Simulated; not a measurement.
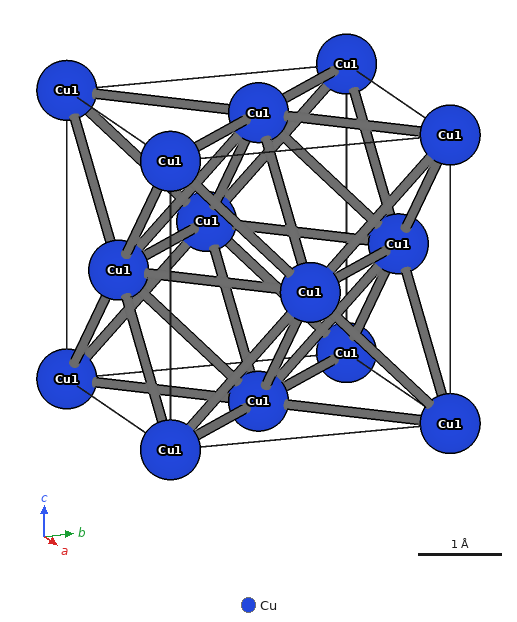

The structure as given in the input (ball-and-stick view of the cell 4 times as large as that of the calculation, set on its symmetry axes, seen slightly off an axis; atoms are numbered from 1 in the order of the input). Near neighbours in the crystal (not all of them lie inside the picture): Cu has 12 Cu at 2.56 Å.

**Two runs on Cu**

System: Cu (Fm-3m, 1 atom in the cell).
Method of the first run: Kohn-Sham DFT of a periodic cell, PBE, built-in PAW, no spin polarisation.

The structure derives from an entry of the Crystallography Open Database. Text and figures count atoms from 1; the logs count them from 0 in places.

### Input, the first run
```yaml
crystal:
  lattice:
    - [0.0, 1.8075, 1.8075]
    - [1.8075, 0.0, 1.8075]
    - [1.8075, 1.8075, 0.0]
  atoms:
    - { symbol: Cu, position: [0.0, 0.0, 0.0] }
hamiltonian:
  xc: pbe
  pseudopotentials: { kind: paw }
kpoints:
  mp_grid: { grid: [13, 13, 13] }
scf:
  occupations: { method: fermi_dirac, width: 0.05 }
output:
  forces: true
  stress: true
relax:
  f_tol: 0.01
  max_steps: 40
  cell: { stress_tol: 0.05 }
```

Command:
```bash
dft run input.yaml --threads 2 --pin off --max-ram 5632MiB --backend cpu --events-out ev --progress --plain --runs-dir out
```

Hardware: 2 threads of Arm Neoverse N1, 24 GiB of memory available, shared host.

### Output, shortened to warnings, some set-up lines, iterations and results (the first run)
```
Basis set: ecut = 420 eV, 259 PW (Γ), exchange–correlation on 36×36×36 points (8 copies of the dense FFT grid, shifted against one another)
Symmetry: 48 space group operations
k-points: 84 of 2197
Initial density: superposition of atomic densities (neutral atoms: chi_scale 0, normalization atom), corrected by the library's trained network
[...]
SCF iter   1: F=—  HF=-6625.175672 eV  |F-HF|=—  |Δ(HF+E_count)|=         —  Δρ=7.24e-4  dr2=1.37e-5  ethr=1.77e-3  ⟨swp⟩=5.7  Hψ=5943  notcnv=0
SCF iter   2: F=—  HF=-6625.175793 eV  |F-HF|=—  |Δ(HF+E_count)|=   1.22e-4  Δρ=3.88e-4  dr2=4.86e-6  ethr=7.23e-8  ⟨swp⟩=3.2  Hψ=3098  notcnv=0
SCF iter   3: F=—  HF=-6625.175806 eV  |F-HF|=—  |Δ(HF+E_count)|=   1.25e-5  Δρ=1.48e-4  dr2=6.78e-7  ethr=2.56e-8  ⟨swp⟩=2.0  Hψ=1595  notcnv=0
SCF iter   4: F=-6625.175807 eV  HF=-6625.175807 eV  |F-HF|=3.11e-9  |Δ(HF+E_count)|=   1.65e-6  Δρ=8.92e-6  dr2=1.79e-9  ethr=3.57e-9  ⟨swp⟩=2.2  Hψ=1592  notcnv=0
SCF iter   5: F=-6625.175807 eV  HF=-6625.175807 eV  |F-HF|=9.90e-10  |Δ(HF+E_count)|=   6.40e-9  Δρ=1.96e-6  dr2=1.24e-10  ethr=9.42e-12  ⟨swp⟩=2.0  Hψ=1869  notcnv=0
[... 22 lines ...]
SCF iter   4: F=—  HF=-6625.176509 eV  |F-HF|=—  |Δ(HF+E_count)|=   2.27e-8  Δρ=1.58e-6  dr2=7.58e-11  ethr=4.34e-11  ⟨swp⟩=2.0  Hψ=1620  notcnv=0
SCF iter   5: F=-6625.176509 eV  HF=-6625.176509 eV  |F-HF|=3.64e-12  |Δ(HF+E_count)|=  4.07e-10  Δρ=1.95e-7  dr2=1.02e-12  ethr=1.00e-12  ⟨swp⟩=1.4  Hψ=1373  notcnv=0
SCF iter   6: F=-6625.176509 eV  HF=-6625.176509 eV  |F-HF|=9.09e-13  |Δ(HF+E_count)|=  4.55e-12  Δρ=1.21e-8  dr2=5.89e-15  ethr=1.00e-12  ⟨swp⟩=3.3  Hψ=4360  notcnv=0
SCF 4 converged in 6 iterations: F = -6625.176509 eV  dr2 = 5.89e-15
relax step   4: F+E_penalty+E_count = -6625.17650871 eV  Δ(F+E_penalty+E_count) = -1.031e-4 eV  max|allowed force component| = 0.000e0 eV/Å  Δτ_max = 0.0000 Å  P = +0.003 GPa …
basis re-selected at this cell: Δ(F+E_penalty+E_count) = -1.031e-4 eV, ΔP = -0.016 GPa vs the last step (what re-selecting the basis moved, of the pressure what is left beyond the Pulay correction that the steps carried, after the strain that the cell walked since its last selection, with what the …
SCF converged after 6 iterations
Free energy (F): -6625.176509 eV
Harris-Foulkes:  -6625.176509 eV  (|F-HF|=9.09e-13)
Internal energy: -6625.173792 eV  (E = F + TS)
E sigma→0 (E₀):  -6625.175150 eV
Entropy (-TS):   -0.002717 eV (-2.717 meV/atom)
Fermi energy:    16.699737 eV
--- Per-component energies (eV) ---
  E_band       = -363.479925
  E_kinetic    = 299.793429
  E_local      = -4071.159362  (includes V_loc(G=0)·N_el)
  E_nonlocal   = 389.827175
  E_hartree    = 1792.714444
  E_xc         = -89.494745
  E_vxc        = -115.486725  (∫ρ·V_xc dr)
  E_paw        = -1662.899041  (= ΣΔE_a)
  E_vpaw       = -451.883578  (= ΣTr[D̂ρ^β])
  E_aug_tail   = 0.000242  (compensation charges beyond the density's cutoff)
  E_ewald      = -3283.955934
  E_smearing   = -0.002717  (= −TS)
  E_closure    = 0.000000  (closes the sum)
  Σ components = -6625.176509   (vs F -6625.176509, Δ=0.00e0)
--- Forces (eV/Å), atoms counted from 1 ---
  atom   1  Cu    -0.00000000     0.00000000     0.00000000
  max |Σ_I F_I| component: 1.15e-31 eV/Å
--- Stress (GPa, compression-positive) ---
        0.002829       0.000000       0.000000
        0.000000       0.002829      -0.000000
        0.000000      -0.000000       0.002829
  P = ⅓ Tr σ = 0.0028 GPa (0.028 kbar)
--- Relaxed structure (3 steps of the walk, 3 accepted, 1 SCFs on fresh bases) ---
  F+E_penalty+E_count = -6625.17650871 eV   max|allowed force component| = 0.000e0 eV/Å   (the final SCF, on the basis selected at the relaxed cell)
  cell:  # Å, volume = 11.9458 Å³
    - [-2.8372862628486967e-34, 1.8143788089574042, 1.8143788089574042]
    - [1.8143788089574042, 8.3595947414693e-36, 1.8143788089574042]
    - [1.8143788089574042, 1.8143788089574042, 2.660142469517561e-34]
  atoms:
    - { symbol: Cu, position: [0.0, 0.0, 0.0] }
```

For the second run the input was changed thus:
```diff
-  xc: pbe
+  xc: pbe0
-  mp_grid: { grid: [13, 13, 13] }
+  mp_grid: { grid: [7, 7, 7] }
```

Predict how the results change.

The total energies belong to different methods, so their difference says nothing on which is more stable or more accurate. The functional changes from PBE to PBE0. The irreducible k-points go from 84 to 20.

### Output, shortened to warnings, some set-up lines, iterations and results (the second run)
```
Basis set: ecut = 420 eV, 259 PW (Γ), exchange–correlation on 36×36×36 points (8 copies of the dense FFT grid, shifted against one another)
Symmetry: 48 space group operations
k-points: 20 of 343
Initial density: superposition of atomic densities (neutral atoms: chi_scale 0, normalization atom), corrected by the library's trained network
[...]
SCF iter   1: F=—  HF=-6625.214509 eV  |F-HF|=—  |Δ(HF+E_count)|=         —  Δρ=1.76e-3  dr2=2.66e-4  ethr=1.77e-3  ⟨swp⟩=7.0  Hψ=1255  notcnv=0
SCF iter   2: F=—  HF=-6625.214529 eV  |F-HF|=—  |Δ(HF+E_count)|=   2.05e-5  Δρ=6.30e-4  dr2=3.30e-5  ethr=1.40e-6  ⟨swp⟩=3.3  Hψ=589  notcnv=0  defer=3
SCF iter   3: F=—  HF=-6625.214540 eV  |F-HF|=—  |Δ(HF+E_count)|=   1.08e-5  Δρ=2.79e-4  dr2=5.28e-6  ethr=1.74e-7  ⟨swp⟩=2.5  Hψ=495  notcnv=0
SCF iter   4: F=—  HF=-6625.214539 eV  |F-HF|=—  |Δ(HF+E_count)|=   9.62e-7  Δρ=2.83e-5  dr2=3.43e-8  ethr=1.77e-10  ⟨swp⟩=4.0  Hψ=1227  notcnv=0
SCF iter   5: F=—  HF=-6625.214539 eV  |F-HF|=—  |Δ(HF+E_count)|=   5.76e-8  Δρ=5.56e-6  dr2=2.05e-9  ethr=1.77e-10  ⟨swp⟩=3.0  Hψ=588  notcnv=0
[... 90 lines ...]
SCF 12 stopped early in 7 iterations: F = -6624.321239 eV  dr2 = 1.01e-11
SCF iter   1: F=—  HF=-6624.321239 eV  |F-HF|=—  |Δ(HF+E_count)|=         —  Δρ=2.21e-6  dr2=3.43e-10  ethr=1.51e-10  ⟨swp⟩=8.1  Hψ=936  notcnv=0
SCF iter   2: F=-6624.321239 eV  HF=-6624.321239 eV  |F-HF|=1.82e-12  |Δ(HF+E_count)|=  9.82e-11  Δρ=1.35e-7  dr2=1.39e-12  ethr=1.75e-12  ⟨swp⟩=3.4  Hψ=592  notcnv=0
SCF 13 converged in 2 iterations: F = -6624.321239 eV  dr2 = 1.39e-12
relax step   4: F+E_penalty+E_count = -6624.32123949 eV  Δ(F+E_penalty+E_count) = -2.547e-4 eV  max|allowed force component| = 0.000e0 eV/Å  Δτ_max = 0.0000 Å  P = -0.001 GPa …
basis re-selected at this cell: Δ(F+E_penalty+E_count) = -2.547e-4 eV, ΔP = -0.020 GPa vs the last step (what re-selecting the basis moved, of the pressure what is left beyond the Pulay correction that the steps carried, after the strain that the cell walked since its last selection, with what the …
hybrid SCF converged: 2 outer / 9 inner (+0 warm-up), last move |dexx| = 2.90e-11 eV, tail = 6.43e-12 eV
Stability not checked: this state was not tested for a lower state beside it, because the functional holds exact exchange (a hybrid, or Hartree-Fock), whose exchange loop this test does not read (fock_operator; see scf.lower_state_search)
Free energy (F): -6624.321239 eV
Frozen-core exchange: fock
Harris-Foulkes:  -6624.321239 eV  (|F-HF|=1.82e-12)
Internal energy: -6624.320050 eV  (E = F + TS)
E sigma→0 (E₀):  -6624.320645 eV
Entropy (-TS):   -0.001190 eV (-1.190 meV/atom)
Fermi energy:    16.669689 eV
--- Per-component energies (eV) ---
  E_band       = -428.117289
  E_kinetic    = 301.039186
  E_local      = -4095.473002  (includes V_loc(G=0)·N_el)
  E_nonlocal   = 401.710155
  E_hartree    = 1814.673936
  E_xc         = -68.529983
  E_vxc        = -88.340722  (∫ρ·V_xc dr)
  E_exx        = -116.837715  (= α·E_x^exact, valence–valence)
  E_paw        = -1575.551504  (= ΣΔE_a)
  E_vpaw       = -342.725676  (= ΣTr[D̂ρ^β])
  E_aug_tail   = 0.000327  (compensation charges beyond the density's cutoff)
  E_ewald      = -3285.116420
  E_core_change = -0.235031  (= ΣΔE_core)
  E_smearing   = -0.001190  (= −TS)
  E_closure    = 0.000000  (closes the sum)
  Σ components = -6624.321239   (vs F -6624.321239, Δ=-9.09e-13)
--- Forces (eV/Å), atoms counted from 1 ---
  atom   1  Cu     0.00000000    -0.00000000     0.00000000
  max |Σ_I F_I| component: 1.89e-29 eV/Å
--- Stress (GPa, compression-positive) ---
       -0.000538      -0.000000      -0.000000
        0.000000      -0.000538      -0.000000
        0.000000      -0.000000      -0.000538
  P = ⅓ Tr σ = -0.0005 GPa (-0.005 kbar)
  guard bands above this table: 2 of the run's 14 bands. The solve was not asked for them (output.publish_guard_bands: true or output.eigenvalues: true publishes all)
--- Relaxed structure (3 steps of the walk, 3 accepted, 1 SCFs on fresh bases) ---
[...]
```

### The two runs side by side

| quantity | the first run | the second run |
| --- | --- | --- |
| outcome | converged | converged |
| free energy per atom (eV) | −6625.1765 | −6624.3212 |
| energy per atom, smearing taken to zero (eV) | −6625.1752 | −6624.3206 |
| pressure (GPa) | 0.00 | 0.00 |
| volume per atom (Å³) | 11.95 | 11.93 |
| largest force (eV/Å) | 0.000 | 0.000 |
| SCF iterations | 24 | – |
| irreducible k-points | 84 | 20 |
| gap on the mesh (eV) | – | 0.00 |

Wall-clock times: PBE cell relaxation, 3.2 s on 2 threads of Arm Neoverse N1; PBE0 cell relaxation, 30 s on 2 threads of Arm Neoverse V1. Each time covers all that its run computed. The machines were shared, and the program was a development build.
